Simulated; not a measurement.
Geometry relaxation of GaAs (part 1 of 3)

The run: geometry relaxation of GaAs (slab, 16 atoms in the cell). Method and program: DFT PBE+D3(BJ), scalar-relativistic, plane waves, PAW, no spin polarisation.

The structure derives from an entry of the Crystallography Open Database. The input holds or restrains some coordinates. It belongs to a series of runs on one base structure; here: clean slab, lower planes held. Figures and captions count atoms from 1; the log counts them from 0 in places.

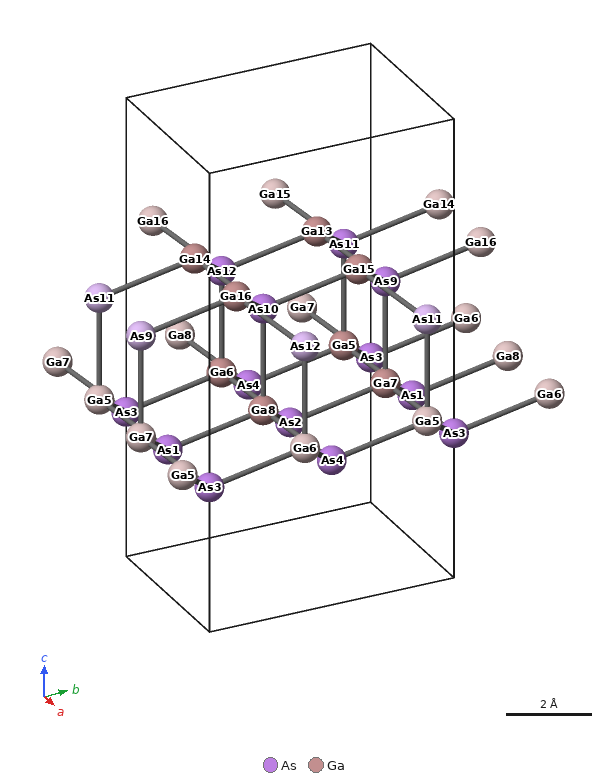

**Figure 1.** The structure as given in the input (ball-and-stick view of the cell of the calculation, with the vacuum cut short, seen slightly off an axis; neighbours outside the cell are drawn fainter; atoms are numbered from 1 in the order of the input). An atom can appear more than once, as a periodic image. Near neighbours in the periodic cell (some may lie outside the picture): As has 3 Ga at 2.46 Å; Ga has 4 As at 2.46 Å; As has 4 Ga at 2.46 Å; Ga has 3 As at 2.46 Å.

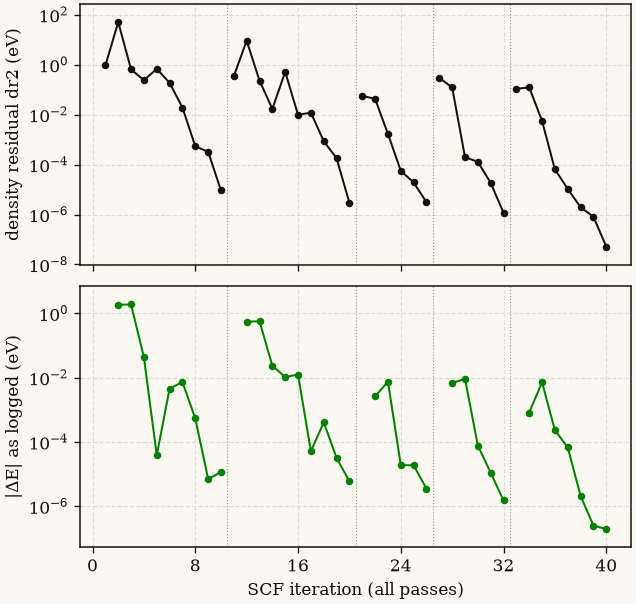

**Figure 2.** Convergence of the self-consistent field: density residual dr2 and size of the energy change against the SCF iteration. The dotted lines part the SCF passes of the relaxation: geometry steps, rejected trials and re-solves on a re-selected basis. The 5 passes take 6 to 10 iterations each, 40 in all.

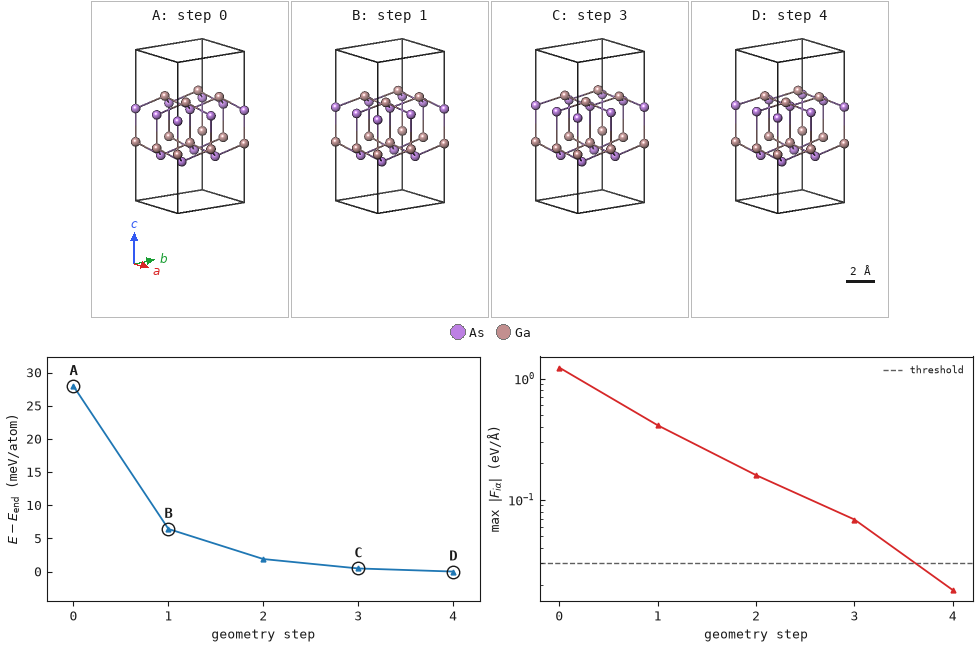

**Figure 3.** Frames of the restrained relaxation (ball-and-stick view of the cell of the calculation, with the vacuum cut short (origin shifted), seen slightly off an axis) above the curves, on which the letters mark them (the first geometry is step 0 here and step 1 in the log).

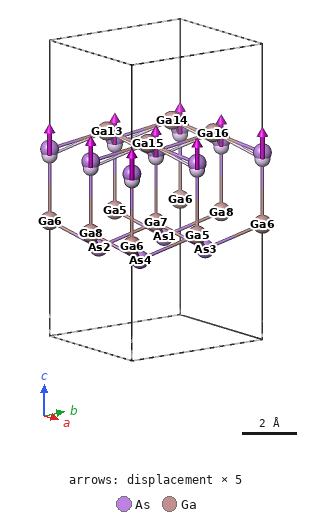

**Figure 4.** Start (faint) and end (solid) with the displacements as pink arrows, magnified 5 times (ball-and-stick view of the cell of the calculation, with the vacuum cut short (origin shifted), seen slightly off an axis). Over 4 geometry steps the energy falls by 27.9 meV per atom. The largest force component left free by the constraints goes from 1.2 to 0.018 eV/Å. The largest moves, 0.24 Å, are those of As9, As10, As11 and As12. Largest moves by element: As 0.24 Å, Ga 0.01 Å. The lattice vectors keep their values. Distances before and after: Ga5–As11 2.458 → 2.702 Å, As10–Ga14 2.458 → 2.386 Å. Among the angles that change: Ga8–As10–Ga14 109.5° → 103.8°, As9–Ga13–As11 109.5° → 114.5°, Ga14–As10–Ga15 109.5° → 114.5°. (Atoms are counted from 1 in the order of the input.)

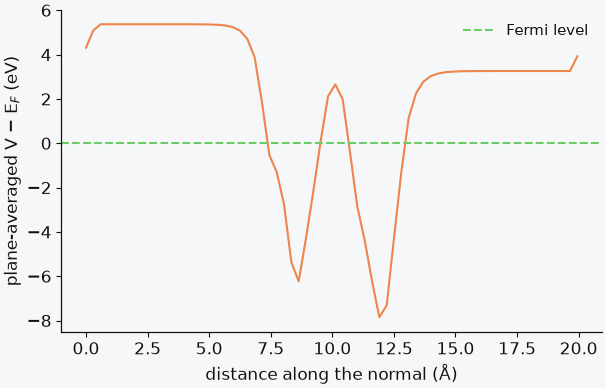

**Figure 5.** Plane average of the electrostatic potential energy of an electron across the cell, from the Fermi level. The vacuum level lies 3.26 eV above the Fermi level on the upper side and 5.37 eV on the lower.

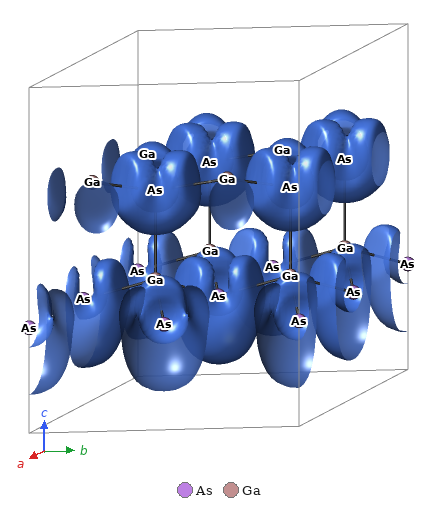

**Figure 6.** Isosurface of the electron localisation function at 0.6 (blue), seen slightly off an axis. Core shells and regions of very low density are left out. Sticks mark near contacts. Along the contacts the grid gives the following. Ga–As (2.39 Å): the ELF peaks at about 0.75 between the atoms, which marks localised, shared-pair bonding. Ga–As (2.46 Å): the ELF is about 0.70 at the midpoint. The fields are those of the smooth PAW valence density.

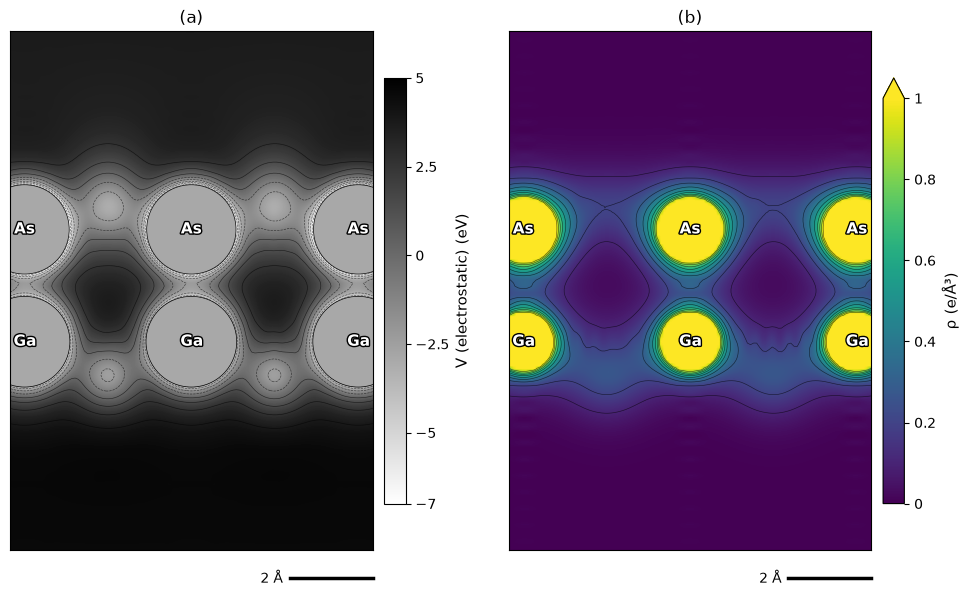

**Figure 7.** (a) electrostatic potential energy of an electron; (b) valence pseudo-density on the (010) plane of the calculation cell, a cut from vacuum to vacuum. Grey discs, where drawn, cover atomic cores. The section cuts through Ga and As sites. Ga–As (2.70 Å): the density is about 0.33 e/Å³ at the midpoint, with its minimum of 0.25 e/Å³ about 1.1 Å from Ga. The density dies away to nearly zero in the vacuum.

These pictures come from the run below.

Input file
```yaml
crystal:
  lattice:
    - [8.0267120191, 0.0, 0.0]
    - [-4.0133560095, 6.9513365174, 0.0]
    - [0.0, 0.0, 20.0961143248]
  atoms:
    - { symbol: As, position: [0.5, 0.0, 0.3980869073] }
    - { symbol: As, position: [0.5, 0.5, 0.3980869073] }
    - { symbol: As, position: [0.0, 0.0, 0.3980869073] }
    - { symbol: As, position: [0.0, 0.5, 0.3980869073] }
    - { symbol: Ga, position: [0.1666666667, 0.8333333333, 0.4388521444] }
    - { symbol: Ga, position: [0.1666666667, 0.3333333333, 0.4388521444] }
    - { symbol: Ga, position: [0.6666666667, 0.8333333333, 0.4388521444] }
    - { symbol: Ga, position: [0.6666666667, 0.3333333333, 0.4388521444] }
    - { symbol: As, position: [0.6666666667, 0.8333333333, 0.5611478556] }
    - { symbol: As, position: [0.6666666667, 0.3333333333, 0.5611478556] }
    - { symbol: As, position: [0.1666666667, 0.8333333333, 0.5611478556] }
    - { symbol: As, position: [0.1666666667, 0.3333333333, 0.5611478556] }
    - { symbol: Ga, position: [0.3333333333, 0.6666666667, 0.6019130927] }
    - { symbol: Ga, position: [0.3333333333, 0.1666666667, 0.6019130927] }
    - { symbol: Ga, position: [0.8333333333, 0.6666666667, 0.6019130927] }
    - { symbol: Ga, position: [0.8333333333, 0.1666666667, 0.6019130927] }
basis:
  ecutwfc: 420
kpoints:
  mp_grid: { grid: [2, 2, 1] }
hamiltonian:
  xc: pbe
  dispersion: d3bj
scf:
  occupations: { method: gaussian, width: 0.05 }
output:
  forces: true
  eigenvalues: true
  write_density: true
  write_potential: true
  elf: true
  volumetric_format: npy
relax:
  adjacent_minimum: "off"
  f_tol: 0.03
  max_steps: 70
  constraints: [{ sites: [0, 1, 2, 3, 4, 5, 6, 7] }]
efield:
  axis: 3
  dipole_correction: true
  ramp_width: 0.04
```

Launched with:
```bash
dft run input.yaml --threads 4 --pin off --max-ram 10240MiB --backend cpu --events-out ev --progress --plain --runs-dir out
```

What the program printed
```
Engine: dft, x86_64-unknown-linux-gnu
Pseudopotentials: kind: paw
Pseudopotential: As, paw, valence charge 15, recommended cutoff 420 eV (normal), As.paw
Pseudopotential: Ga, paw, valence charge 13, recommended cutoff 420 eV (normal), Ga.paw
Functional definition: PBE
  parameter kappa = 0.804
  parameter beta = 0.06672455060314922
  exchange = pbe_x(kappa = kappa, mu = beta*pi^2/3)
  correlation = pbe_c(beta = beta)
Crystal: 16 atoms, lattice volume = 1121.290 Å³
Basis set: ecut = 420 eV, 22009 PW (Γ), exchange–correlation on 108×108×270 points (8 copies of the dense FFT grid, shifted against one another)
Bands: 135, of which v1, the nominal top of the filled ones, is band 112 counted from 1 (111 counted from 0)
Symmetry: 24 space group operations
Space group: P3m1 (ITA 156), of the structure as read, at distance tolerance 1.0e-4 Å
k-points: 2 of 4
Non-local potential: As, projectors of the file, l = 0: 2, l = 1: 2, l = 2: 3, l = 3: 1
Non-local potential: Ga, projectors of the file, l = 0: 2, l = 1: 2, l = 2: 3, l = 3: 1
PAW form: soft (Blöchl's): semilocal exchange-correlation on the pseudo side does not see the compensation charge
PAW one-centre angular grid: As, 590 points (default); XC on 64 Gauss nodes
PAW one-centre angular grid: Ga, 590 points (default); XC on 64 Gauss nodes
Initial density: superposition of atomic densities (neutral atoms: chi_scale 0, normalization atom), corrected by the library's trained network
Initial wavefunctions: pseudopotential atomic-orbital guess
Functional: x = pbe(κ = 0.804, μ = 0.2195149727645171), c = pbe(β = 0.06672455060314922)
SCF iter   1: F=—  HF=-69115.459615 eV  |F-HF|=—  |Δ(HF+E_count)|=         —  Δρ=2.79e-3  dr2=9.30e-1  ethr=1.77e-3  p=0.524 e·Å  D=8.46e-2 V/Å  ΔV_dip=-1.70 eV  dr2_dipole=3.31e-1  V_vac-E_F(+/−)=3.50/5.20 eV  ⟨swp⟩=5.5  Hψ=962  notcnv=0  defer=14
efield: sawtooth ramp at fractional position 0.9800 (placed from the atoms, in the widest stretch of the axis that holds none; the zero of the levels goes with the place), width 0.0400; the density the first Hamiltonian is built on has a dipole p = 0.524 e·Å; the dipole correction subtracts the counter field D = 8.46e-2 V/Å, which shifts the + side's vacuum level by -1.70 eV against the − side's; the planar-averaged density in the ramp window peaks in size at 4.6e-5 e/Å³
preconditioner: auto → Resta (q_TF=auto, 2.086 Å⁻¹)  ε∞=1.9  [insulator: Δε(μ)=0.347 eV  Ē_g=13.800 eV  σ=0.050 eV  W_gap=1.00  n_scr=186 (ndim 8)  ℏωp=13.3 eV  f_vac=0.628  D(μ)=0.00/eV (n_scr^D=0)  ε∞_Penn≈1.9  vacuum switching on, ρ_ref=1.4e-2 e/Å³]
SCF iter   2: F=—  HF=-69117.301749 eV  |F-HF|=—  |Δ(HF+E_count)|=    1.84e0  Δρ=1.71e-2  dr2=5.04e1  ethr=4.15e-4  p=1.080 e·Å  D=1.74e-1 V/Å  ΔV_dip=-3.50 eV  dr2_dipole=2.12e1  V_vac-E_F(+/−)=2.62/6.13 eV  ⟨swp⟩=3.5  Hψ=371  notcnv=0  defer=32  recentre
preconditioner: auto → LDOS  [insulator: Δε(μ)=0.218 eV  Ē_g=13.617 eV  σ=0.050 eV  W_gap=0.67  n_scr=186 (ndim 8)  ℏωp=13.3 eV  f_vac=0.629  D(μ)=30.85/eV (n_scr^D=212)  ε∞_Penn≈2.0  β→1.0]
SCF iter   3: F=—  HF=-69115.416008 eV  |F-HF|=—  |Δ(HF+E_count)|=    1.89e0  Δρ=2.19e-3  dr2=6.43e-1  ethr=4.15e-4  p=0.546 e·Å  D=8.81e-2 V/Å  ΔV_dip=-1.77 eV  dr2_dipole=2.28e-1  V_vac-E_F(+/−)=3.45/5.22 eV  ⟨swp⟩=3.0  Hψ=354  notcnv=0  defer=22
SCF iter   4: F=—  HF=-69115.373285 eV  |F-HF|=—  |Δ(HF+E_count)|=   4.27e-2  Δρ=1.64e-3  dr2=2.39e-1  ethr=2.87e-4  p=0.590 e·Å  D=9.52e-2 V/Å  ΔV_dip=-1.91 eV  dr2_dipole=7.69e-2  V_vac-E_F(+/−)=3.34/5.25 eV  ⟨swp⟩=1.0  Hψ=312  notcnv=0  defer=28
SCF iter   5: F=—  HF=-69115.373247 eV  |F-HF|=—  |Δ(HF+E_count)|=   3.87e-5  Δρ=2.03e-3  dr2=6.77e-1  ethr=1.07e-4  p=0.643 e·Å  D=1.04e-1 V/Å  ΔV_dip=-2.09 eV  dr2_dipole=2.53e-1  V_vac-E_F(+/−)=3.21/5.30 eV  ⟨swp⟩=2.0  Hψ=275  notcnv=0  defer=28  recentre
SCF iter   6: F=—  HF=-69115.368661 eV  |F-HF|=—  |Δ(HF+E_count)|=   4.59e-3  Δρ=1.19e-3  dr2=1.86e-1  ethr=1.07e-4  p=0.595 e·Å  D=9.60e-2 V/Å  ΔV_dip=-1.93 eV  dr2_dipole=6.39e-2  V_vac-E_F(+/−)=3.32/5.25 eV  ⟨swp⟩=2.0  Hψ=273  notcnv=0  defer=28
SCF iter   7: F=—  HF=-69115.361400 eV  |F-HF|=—  |Δ(HF+E_count)|=   7.26e-3  Δρ=3.88e-4  dr2=1.91e-2  ethr=8.32e-5  p=0.611 e·Å  D=9.86e-2 V/Å  ΔV_dip=-1.98 eV  dr2_dipole=6.28e-3  V_vac-E_F(+/−)=3.27/5.25 eV  ⟨swp⟩=1.5  Hψ=313  notcnv=0  defer=35
SCF iter   8: F=—  HF=-69115.360863 eV  |F-HF|=—  |Δ(HF+E_count)|=   5.37e-4  Δρ=8.43e-5  dr2=5.36e-4  ethr=8.54e-6  p=0.616 e·Å  D=9.94e-2 V/Å  ΔV_dip=-2.00 eV  dr2_dipole=2.18e-4  V_vac-E_F(+/−)=3.25/5.25 eV  ⟨swp⟩=1.0  Hψ=235  notcnv=0  defer=35
SCF iter   9: F=—  HF=-69115.360856 eV  |F-HF|=—  |Δ(HF+E_count)|=   7.02e-6  Δρ=5.14e-5  dr2=3.26e-4  ethr=2.39e-7  p=0.615 e·Å  D=9.93e-2 V/Å  ΔV_dip=-2.00 eV  dr2_dipole=1.33e-4  V_vac-E_F(+/−)=3.26/5.25 eV  ⟨swp⟩=1.5  Hψ=249  notcnv=0  defer=35
SCF iter  10: F=-69115.360833 eV  HF=-69115.360844 eV  |F-HF|=1.13e-5  |Δ(HF+E_count)|=   1.15e-5  Δρ=2.20e-5  dr2=9.19e-6  ethr=1.00e-8  p=0.614 e·Å  D=9.90e-2 V/Å  ΔV_dip=-1.99 eV  dr2_dipole=1.70e-6  V_vac-E_F(+/−)=3.26/5.25 eV  ⟨swp⟩=19.5  Hψ=2555  notcnv=0
SCF 1 converged in 10 iterations: F = -69115.360833 eV  dr2 = 9.19e-6
  greatest PAW one-centre occupation: 0.999 electrons in one spin orbital (limit 2), on the As atom at site 3 (counted from 0), in its partial waves of l = 2
relax step   1: F+E_penalty+E_count = -69115.36083304 eV  Δ(F+E_penalty+E_count) = +0.000e0 eV  max|allowed force component| = 1.230e0 eV/Å  Δτ_max = 0.0000 Å  (10 SCF iters, dr2 threshold 2.25e-5 eV, accepted)
Initial density: handed on by an earlier stage of this run
Initial wavefunctions: those handed on with the density
iter 1 solved again at ethr=1.68e-4 eV; its pass at ethr=3.10e-3 eV (dr2=3.77e-1 eV) is discarded
```

A run of the PBE+D3(BJ) relaxation behind this (16 atoms in its input) took 44 s of wall time on 4 threads of Intel Xeon Platinum 8175M (Skylake/Cascade Lake), with a peak memory of 1.9 GiB. The host was shared, so the time is rough. The program was a development build.
